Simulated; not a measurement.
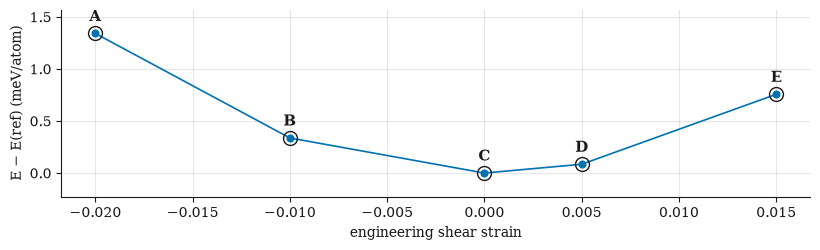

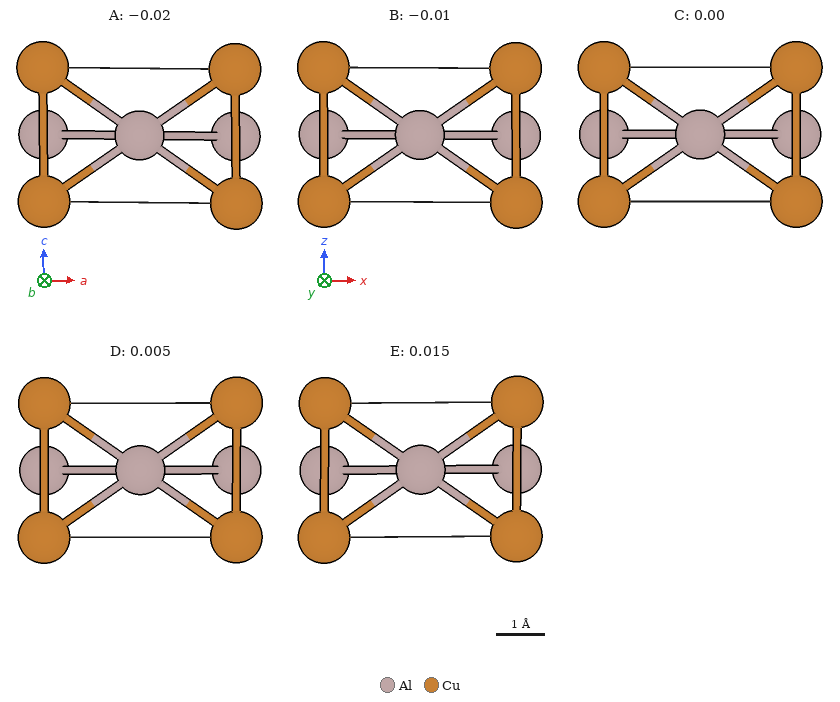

Energy scan for crystalline Al2Cu (P4/mmm), in which the cell is strained in shear in the xz plane, with the atoms kept at their fractional coordinates. x, y and z are the Cartesian axes of the input. The lettered frames are marked on the plot. A ball-and-stick model of the cell of the calculation, seen along the b axis.

Theory: DFT r2SCAN, scalar-relativistic, plane waves, PAW. Set-up: plane-wave cutoff 500 eV; k-point mesh 12 × 12 × 16; occupations gaussian; smearing width 0.15 eV; no spin polarisation. Energies (free energies at the smearing named) are counted from the relaxed crystal.

### Read off the main features of the energy profile.

Of the computed points the lowest is at the strain 0.00, 0.00 meV/atom. At the ends of the scan the energy is 1.34 meV/atom (−0.02) and 0.76 meV/atom (0.015). The curvature at zero strain, (1/V) d²E/dε², is about 68 GPa; it is C₅₅ with clamped ions. The distortion takes the space group from P4/mmm to P2/m. At the strain −0.02 the cell of the drawing goes β 90.0° → 91.1°.

Time and hardware: 5 of the runs behind this (r2SCAN single point; inputs of 3 atoms) took 48 s to 2.2 min of wall time each (median 2.1 min), on one thread of Intel Xeon at 2.5 GHz (Skylake/Cascade Lake). The hosts were shared, so the times are rough. The program was a development build.
